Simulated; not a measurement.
**Single-point calculation of Mo24Si7 (part 1 of 2)**

- system: Mo24Si7 (slab, 31 atoms in the cell)
- method: DFT PBEsol, scalar-relativistic, plane waves, PAW, no spin polarisation

The structure derives from an entry of the Crystallography Open Database. It belongs to a series of runs on one base structure; here: (1 1 1) slab cut from the bulk. Figures and captions count atoms from 1; the log counts them from 0 in places.

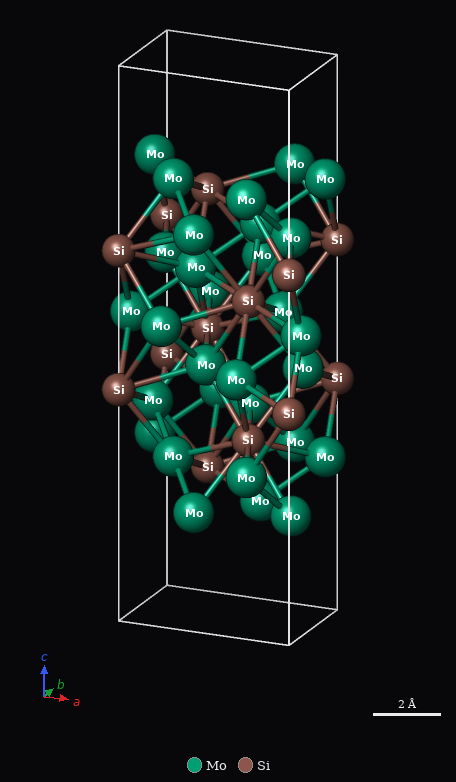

**Figure 1.** The structure (ball-and-stick view of the cell of the calculation, with the vacuum cut short, seen slightly off an axis). An atom can appear more than once, as a periodic image. Near neighbours in the periodic cell (some may lie outside the picture): Mo has 1 Mo at 2.43 Å and 2 Si at 2.72 Å; Si has 9 Mo at 2.72 Å; Mo has 2 Mo at 2.43 Å and 3 Si at 2.72 Å; Si has 12 Mo at 2.72 Å; Mo has 2 Mo at 2.43 Å and 4 Si at 2.72 Å.

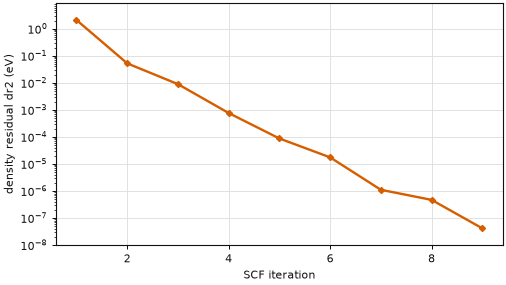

**Figure 2.** Convergence of the self-consistent field: density residual dr2 against the SCF iteration. The residual falls at every step.

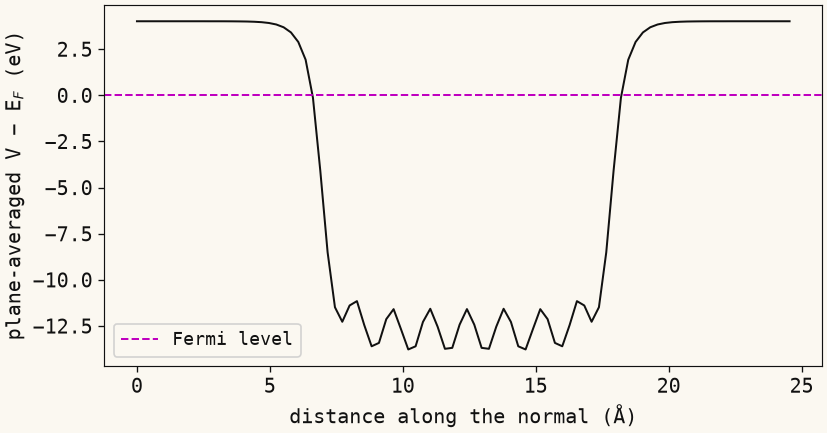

**Figure 3.** Plane average of the electrostatic potential energy of an electron across the cell, from the Fermi level. The vacuum level lies 4.01 eV above the Fermi level.

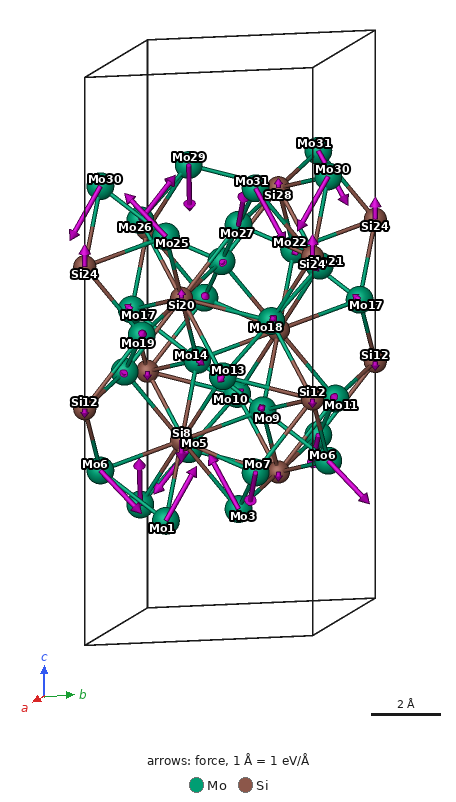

**Figure 4.** Forces on the atoms as pink arrows (ball-and-stick view of the cell of the calculation, with the vacuum cut short, seen slightly off an axis; atoms are numbered from 1 in the order of the input). The largest act on Mo1, Mo2, Mo3, Mo29, Mo30, Mo31 (1.86 eV/Å); Mo5, Mo6, Mo7, Mo25, Mo26, Mo27 (1.79 eV/Å); Si8, Si24 (0.69 eV/Å). The geometry is not a stationary point of this energy.

These pictures come from the run below.

Input:
```yaml
crystal:
  lattice:
    - [6.8753196777, 0.0, 0.0]
    - [-3.4376598389, 5.9542015001, 0.0]
    - [0.0, 0.0, 24.8239312669]
  atoms:
    - { symbol: Mo, position: [0.9166666667, 0.3333333333, 0.3021278104] }
    - { symbol: Mo, position: [0.4166666667, 0.0833333333, 0.3021278104] }
    - { symbol: Mo, position: [0.6666666667, 0.5833333333, 0.3021278104] }
    - { symbol: Si, position: [0.3333333333, 0.6666666667, 0.3303952661] }
    - { symbol: Mo, position: [0.25, 0.25, 0.3586627217] }
    - { symbol: Mo, position: [0.75, 0.0, 0.3586627217] }
    - { symbol: Mo, position: [0.0, 0.75, 0.3586627217] }
    - { symbol: Si, position: [0.6666666667, 0.3333333333, 0.3869301774] }
    - { symbol: Mo, position: [0.5833333333, 0.6666666667, 0.415197633] }
    - { symbol: Mo, position: [0.0833333333, 0.4166666667, 0.415197633] }
    - { symbol: Mo, position: [0.3333333333, 0.9166666667, 0.415197633] }
    - { symbol: Si, position: [0.0, 0.0, 0.4434650887] }
    - { symbol: Mo, position: [0.9166666667, 0.5833333333, 0.4717325443] }
    - { symbol: Mo, position: [0.4166666667, 0.3333333333, 0.4717325443] }
    - { symbol: Mo, position: [0.6666666667, 0.0833333333, 0.4717325443] }
    - { symbol: Si, position: [0.3333333333, 0.6666666667, 0.5] }
    - { symbol: Mo, position: [0.25, 0.0, 0.5282674557] }
    - { symbol: Mo, position: [0.75, 0.75, 0.5282674557] }
    - { symbol: Mo, position: [0.0, 0.25, 0.5282674557] }
    - { symbol: Si, position: [0.6666666667, 0.3333333333, 0.5565349113] }
    - { symbol: Mo, position: [0.5833333333, 0.9166666667, 0.584802367] }
    - { symbol: Mo, position: [0.0833333333, 0.6666666667, 0.584802367] }
    - { symbol: Mo, position: [0.3333333333, 0.4166666667, 0.584802367] }
    - { symbol: Si, position: [0.0, 0.0, 0.6130698226] }
    - { symbol: Mo, position: [0.9166666667, 0.3333333333, 0.6413372783] }
    - { symbol: Mo, position: [0.4166666667, 0.0833333333, 0.6413372783] }
    - { symbol: Mo, position: [0.6666666667, 0.5833333333, 0.6413372783] }
    - { symbol: Si, position: [0.3333333333, 0.6666666667, 0.6696047339] }
    - { symbol: Mo, position: [0.25, 0.25, 0.6978721896] }
    - { symbol: Mo, position: [0.75, 0.0, 0.6978721896] }
    - { symbol: Mo, position: [0.0, 0.75, 0.6978721896] }
basis:
  ecutwfc: 420
kpoints:
  mp_grid: { grid: [6, 6, 1] }
hamiltonian:
  xc: pbesol
scf:
  occupations: { method: gaussian, width: 0.1 }
output:
  forces: true
  stress: true
  eigenvalues: true
efield:
  axis: 3
  dipole_correction: true
  ramp_width: 0.04
```

Launched with:
```bash
dft run input.yaml --threads 4 --pin off --max-ram 10240MiB --backend cpu --events-out ev --progress --plain --runs-dir out
```

The program's output:
```
Engine: dft, aarch64-unknown-linux-gnu
Pseudopotentials: kind: paw
Pseudopotential: Mo, paw, valence charge 14, recommended cutoff 420 eV (normal), Mo.paw
Pseudopotential: Si, paw, valence charge 4, recommended cutoff 420 eV (normal), Si.paw
Functional definition: PBEsol
  exchange = pbesol_x
  correlation = pbesol_c
Crystal: 31 atoms, lattice volume = 1016.218 Å³
Basis set: ecut = 420 eV, 19895 PW (Γ), exchange–correlation on 96×96×360 points (8 copies of the dense FFT grid, shifted against one another)
Bands: 219, of which v1, the nominal top of the filled ones, is band 182 counted from 1 (181 counted from 0)
Symmetry: 3 space group operations
k-points: 8 of 36 (time reversal used)
Non-local potential: Mo, projectors of the file, l = 0: 3, l = 1: 2, l = 2: 2, l = 3: 1
Non-local potential: Si, projectors of the file, l = 0: 2, l = 1: 2, l = 2: 2
PAW form: soft (Blöchl's): semilocal exchange-correlation on the pseudo side does not see the compensation charge
PAW frozen core: Mo, regenerated for the run's functional, and the local potential with it (the file was generated under x = pbe(κ = 0.804, μ = 0.2195149727645171), c = pbe(β = 0.06672455060314922))
PAW frozen core: Si, regenerated for the run's functional, and the local potential with it (the file was generated under x = pbe(κ = 0.804, μ = 0.2195149727645171), c = pbe(β = 0.06672455060314922))
PAW one-centre angular grid: Mo, 590 points (default); XC on 64 Gauss nodes
PAW one-centre angular grid: Si, 110 points (default); XC on 64 Gauss nodes
Initial density: superposition of atomic densities (neutral atoms: chi_scale 0, normalization atom), corrected by the library's trained network
Initial wavefunctions: pseudopotential atomic-orbital guess
Functional: x = pbesol(κ = 0.804, μ = 0.12345679012345678), c = pbesol(β = 0.046)
SCF iter   1: F=—  HF=-121880.820445 eV  |F-HF|=—  |Δ(HF+E_count)|=         —  Δρ=6.34e-3  dr2=2.09e0  ethr=1.77e-3  p=0.000 e·Å  D=1.42e-13 V/Å  ΔV_dip=-0.00 eV  dr2_dipole=3.40e-6  V_vac-E_F(+/−)=3.98/3.98 eV  ⟨swp⟩=8.0  Hψ=7902  notcnv=0
efield: sawtooth ramp at fractional position 0.9800 (placed from the atoms, in the widest stretch of the axis that holds none; the zero of the levels goes with the place), width 0.0400; the density the first Hamiltonian is built on has a dipole p = 0.000 e·Å; the dipole correction subtracts the counter field D = 1.42e-13 V/Å, which shifts the + side's vacuum level by -0.00 eV against the − side's; the planar-averaged density in the ramp window peaks in size at 3.5e-5 e/Å³
preconditioner: auto → LDOS  [metal: Δε(μ)=0.020 eV  Ē_g=4.578 eV  σ=0.100 eV  W_gap=0.11  n_scr=228 (ndim 8)  ℏωp=15.3 eV  f_vac=0.476  D(μ)=28.95/eV (n_scr^D=214)  β→1.0]
SCF iter   2: F=—  HF=-121880.751861 eV  |F-HF|=—  |Δ(HF+E_count)|=   6.86e-2  Δρ=2.20e-3  dr2=5.21e-2  ethr=5.73e-4  p=0.000 e·Å  D=5.22e-7 V/Å  ΔV_dip=-0.00 eV  dr2_dipole=6.43e-7  V_vac-E_F(+/−)=4.00/4.00 eV  ⟨swp⟩=2.4  Hψ=2382  notcnv=0  defer=191
SCF iter   3: F=—  HF=-121880.744271 eV  |F-HF|=—  |Δ(HF+E_count)|=   7.59e-3  Δρ=6.73e-4  dr2=8.89e-3  ethr=1.43e-5  p=0.000 e·Å  D=2.93e-6 V/Å  ΔV_dip=-0.00 eV  dr2_dipole=9.00e-8  V_vac-E_F(+/−)=4.00/4.00 eV  ⟨swp⟩=3.0  Hψ=3306  notcnv=0  defer=191
SCF iter   4: F=—  HF=-121880.742469 eV  |F-HF|=—  |Δ(HF+E_count)|=   1.80e-3  Δρ=1.97e-4  dr2=7.59e-4  ethr=2.44e-6  p=0.000 e·Å  D=2.56e-7 V/Å  ΔV_dip=-0.00 eV  dr2_dipole=5.44e-9  V_vac-E_F(+/−)=4.00/4.00 eV  ⟨swp⟩=2.5  Hψ=2874  notcnv=0  defer=191
SCF iter   5: F=—  HF=-121880.742418 eV  |F-HF|=—  |Δ(HF+E_count)|=   5.08e-5  Δρ=7.22e-5  dr2=8.68e-5  ethr=2.09e-7  p=0.000 e·Å  D=3.18e-7 V/Å  ΔV_dip=-0.00 eV  dr2_dipole=3.51e-10  V_vac-E_F(+/−)=4.01/4.01 eV  ⟨swp⟩=2.9  Hψ=3144  notcnv=0  defer=191
SCF iter   6: F=—  HF=-121880.741627 eV  |F-HF|=—  |Δ(HF+E_count)|=   7.91e-4  Δρ=3.36e-5  dr2=1.74e-5  ethr=2.38e-8  p=0.000 e·Å  D=6.11e-8 V/Å  ΔV_dip=-0.00 eV  dr2_dipole=2.64e-10  V_vac-E_F(+/−)=4.01/4.01 eV  ⟨swp⟩=2.5  Hψ=2441  notcnv=0  defer=34
SCF iter   7: F=—  HF=-121880.741637 eV  |F-HF|=—  |Δ(HF+E_count)|=   9.94e-6  Δρ=1.20e-5  dr2=1.10e-6  ethr=4.78e-9  p=0.000 e·Å  D=6.05e-8 V/Å  ΔV_dip=-0.00 eV  dr2_dipole=6.36e-11  V_vac-E_F(+/−)=4.01/4.01 eV  ⟨swp⟩=3.4  Hψ=2674  notcnv=0  defer=14
SCF iter   8: F=—  HF=-121880.741640 eV  |F-HF|=—  |Δ(HF+E_count)|=   2.68e-6  Δρ=5.38e-6  dr2=4.66e-7  ethr=2.75e-11  p=0.000 e·Å  D=1.53e-8 V/Å  ΔV_dip=-0.00 eV  dr2_dipole=4.19e-15  V_vac-E_F(+/−)=4.01/4.01 eV  ⟨swp⟩=16.2  Hψ=9484  notcnv=0
SCF iter   9: F=-121880.741640 eV  HF=-121880.741640 eV  |F-HF|=6.61e-8  |Δ(HF+E_count)|=   3.99e-7  Δρ=1.90e-6  dr2=4.13e-8  ethr=2.75e-11  p=0.000 e·Å  D=2.46e-8 V/Å  ΔV_dip=-0.00 eV  dr2_dipole=6.52e-14  V_vac-E_F(+/−)=4.01/4.01 eV  ⟨swp⟩=3.8  Hψ=6108  notcnv=0
SCF 1 converged in 9 iterations: F = -121880.741640 eV  dr2 = 4.13e-8
  greatest PAW one-centre occupation: 0.999 electrons in one spin orbital (limit 2), on the Mo atom at site 6 (counted from 0), in its partial waves of l = 0
SCF converged after 9 iterations
Free energy (F): -121880.741640 eV
Harris-Foulkes:  -121880.741640 eV  (|F-HF|=6.61e-8)
Internal energy: -121880.596285 eV  (E = F + TS)
E sigma→0 (E₀):  -121880.668963 eV
Entropy (-TS):   -0.145355 eV (-4.689 meV/atom)
Fermi energy:    6.658478 eV
Dipole field:    D = -0.000000 V/Å  (p = -0.000001 e·Å, saw-weighted, corrected)
Work function:   Φ+ = 4.0107 eV   Φ− = 4.0107 eV
Levels:          The Fermi level and band energies are counted from a zero that moves with the ramp; work functions are not
--- Per-component energies (eV) ---
  E_band       = -6099.912705
  E_kinetic    = 10895.861799
  E_local      = -392170.989821  (includes V_loc(G=0)·N_el)
  E_nonlocal   = 3669.025454
  E_hartree    = 190413.263069
  E_xc         = -4757.420113
  E_vxc        = -5807.302190  (∫ρ·V_xc dr)
  E_paw        = -78953.134041  (= ΣΔE_a)
  E_vpaw       = -3513.027090  (= ΣTr[D̂ρ^β])
  E_aug_tail   = 0.001055  (compensation charges beyond the density's cutoff)
  E_efield     = 0.000000  (sawtooth field / dipole correction)
  E_vefield    = 0.000000  (∫n·V_field dr)
  E_ewald      = 149017.552203
  E_core_change = 5.244109  (= ΣΔE_core)
  E_smearing   = -0.145355  (= −TS)
  E_closure    = 0.000000  (closes the sum)
  Σ components = -121880.741640   (vs F -121880.741640, Δ=0.00e0)
--- Forces (eV/Å), atoms counted from 1 ---
  atom   1  Mo    -0.71389342     0.74226899     1.55124077
  atom   2  Mo     0.99977051     0.24711534     1.55124077
  atom   3  Mo    -0.28587709    -0.98938433     1.55124077
  atom   4  Si     0.00000000    -0.00000000    -0.29165804
  atom   5  Mo     1.05924644    -0.78267582    -1.21344342
  atom   6  Mo     0.14819392     1.30867224    -1.21344342
  atom   7  Mo    -1.20744037    -0.52599642    -1.21344342
  atom   8  Si    -0.00000000    -0.00000000    -0.69002930
  atom   9  Mo    -0.15271720    -0.14315525     0.15504136
  atom  10  Mo    -0.04761748     0.20383460     0.15504136
  atom  11  Mo     0.20033469    -0.06067935     0.15504136
  atom  12  Si     0.00000000     0.00000000    -0.28251793
  atom  13  Mo     0.19897303    -0.10599486    -0.15662045
  atom  14  Mo    -0.00769227     0.22531313    -0.15662045
  atom  15  Mo    -0.19128076    -0.11931827    -0.15662045
  atom  16  Si    -0.00000000    -0.00000000     0.00000019
  atom  17  Mo     0.00769279    -0.22531304     0.15662041
  atom  18  Mo    -0.19897321     0.10599436     0.15662041
  atom  19  Mo     0.19128042     0.11931867     0.15662041
  atom  20  Si    -0.00000000    -0.00000000     0.28251742
  atom  21  Mo     0.04761715    -0.20383474    -0.15504124
  atom  22  Mo     0.15271749     0.14315504    -0.15504124
  atom  23  Mo    -0.20033464     0.06067971    -0.15504124
  atom  24  Si     0.00000000     0.00000000     0.69002946
  atom  25  Mo    -0.14819382    -1.30867214     1.21344329
  atom  26  Mo    -1.05924640     0.78267568     1.21344329
  atom  27  Mo     1.20744023     0.52599645     1.21344329
  atom  28  Si    -0.00000000     0.00000000     0.29165746
  atom  29  Mo    -0.99977060    -0.24711558    -1.55124093
  atom  30  Mo     0.71389367    -0.74226895    -1.55124093
  atom  31  Mo     0.28587693     0.98938453    -1.55124093
  max |Σ_I F_I| component: 1.31e-6 eV/Å
--- Stress (GPa, compression-positive) ---
       -4.899356      -0.000000       0.000000
        0.000000      -4.899356      -0.000000
        0.000000      -0.000000      -2.262498
  P = ⅓ Tr σ = -4.0204 GPa (-40.204 kbar)
--- Band table (eV; the first three rows and the last of 8) ---
```

Run time: the PBEsol single point behind this (31 atoms in its input) took 94 s (wall time) on 4 threads of Arm Neoverse V1, with a peak memory of 4.2 GiB. The host was shared, so the time is rough. The program was a development build.
